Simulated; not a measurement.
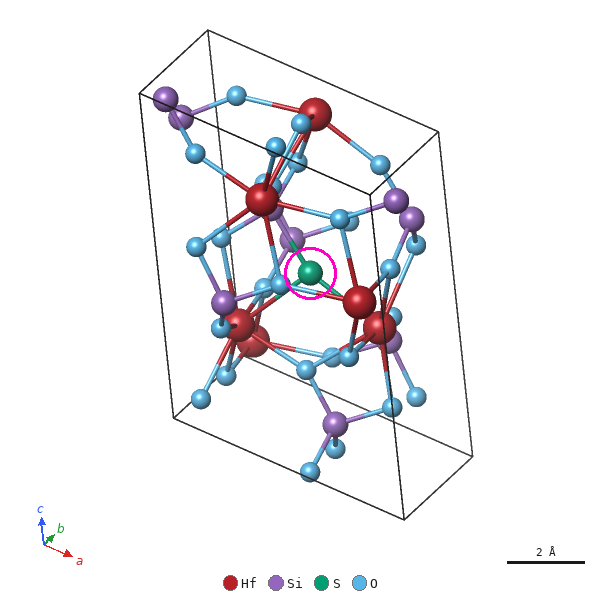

Structure drawing (ball-and-stick), viewed slightly off an axis. One supercell is framed, with atoms on its boundary repeated. The host is HfSiO4, in a cell of 36 sites, and the cell is neutral. A ring marks the defect's site.

Question: What defect is present?

Answer: Sulfur on an oxygen site (a substitutional impurity). It is bonded to two Hf and one Si (about 2.3 to 2.5 Å to Hf, 2.0 Å to Si). Not all metal-metal contacts are counted.

The atoms were relaxed in the host's cell with DFT PBE, scalar-relativistic, plane waves, PAW.

The PBE relaxation behind this (36 atoms in its input) took 48 s of wall time on 8 threads of Arm Neoverse V1, with a peak memory of 2.3 GiB. The machine was shared, so the time is rough. The program was a development build.
